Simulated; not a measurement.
Consider Cr.

Input

```
crystal:
  lattice:
    - [3.8927055296, 0.0, 0.0]
    - [-1.9463527648, 3.3711818781, 0.0]
    - [-1.9463527648, 1.1237272927, 0.8563601538]
  atoms:
    - { symbol: Cr, position: [0.0, 0.0, 0.0] }
basis:
  ecutwfc: 420
kpoints:
  mp_grid: { grid: [9, 9, 39] }
hamiltonian:
  xc: pbe
scf:
  occupations: { method: gaussian, width: 0.1 }
output:
  forces: true
  stress: true
  eigenvalues: true
  write_density: true
  write_potential: true
  elf: true
  volumetric_format: npy
relax:
  adjacent_minimum: "off"
  f_tol: 0.01
  max_steps: 50
  cell: { fix: [a, b, gamma], stress_tol: 0.1 }
```

Command:

```sh
dft run input.yaml --threads 4 --pin off --max-ram 8192MiB --backend cpu --events-out ev --progress --plain --runs-dir out
```

Below, planes, directions and counts refer to the conventional cell (a = 3.89 Å, b = 3.89 Å, c = 2.56 Å, α = 90.05°, β = 89.95°, γ = 120.00°).

The fields are those of the relaxed geometry.

Space group R-3m; a cell that goes back to a database of computed crystals (as listed there, or changed since), not necessarily the ambient phase; computed pressure about 10 GPa in this cell; computed without spin polarisation.

The calculation used DFT PBE, scalar-relativistic, plane waves, PAW.

Q: What can the converged valence pseudo-density and electron localisation function tell about the bonding?

A: Cr–Cr (2.56 Å): ρ at the midpoint is about 0.33 e/Å³; the ELF is about 0.30 at the midpoint; no localised pair shows between them.

Q: Metal or insulator at this level of theory?

A: It is metallic or semimetallic at this level of theory: no gap opens.

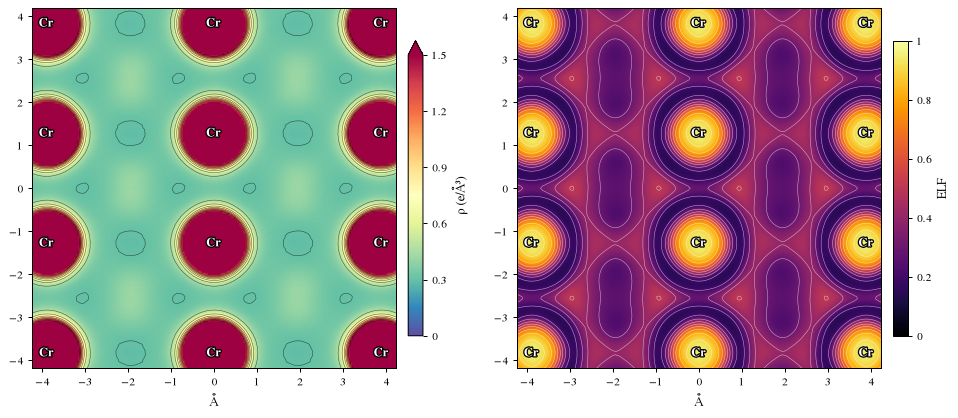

Computed valence pseudo-density and electron localisation function on the (100) plane of the conventional cell, in this order. 

The density is the valence pseudo-density of a PAW calculation; it isn't the true density close to the nuclei.

Run time: the PBE cell relaxation behind this took 12 s of wall time on 4 threads of Arm Neoverse V1, with a peak memory of 0.45 GiB. The host was shared with other jobs. The program was a development build.
